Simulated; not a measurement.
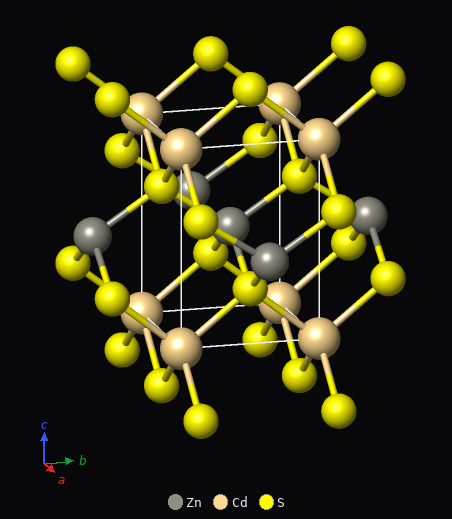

We look at a ball-and-stick model of the crystal slightly off an axis. The frame is the conventional unit cell; atoms at its boundary are shown with their periodic copies. Bonded neighbours in the next cells are drawn too.

Contacts drawn as bonds: Cd–S up to 3.21 Å, S–Zn up to 2.95 Å (cut-off distances).

The composition is ZnCdS₂.

> What is the coordination of S?

Two Zn and two Cd in a distorted tetrahedral arrangement.

> What lies around Cd?

Four S in a distorted tetrahedral arrangement.

> Describe the bonded network.

The bonds build a three-dimensional framework.

Its origin is a structure listed in the Materials Project. This is the structure after a relaxation with the program, DFT, PBE, plane waves, PAW.

Time and hardware: the PBE relaxation behind this (4 atoms in its input) needed 23 s on 2 threads of Arm Neoverse N1, with a peak memory of 0.37 GiB. The host was shared with other jobs. The program was a development build.
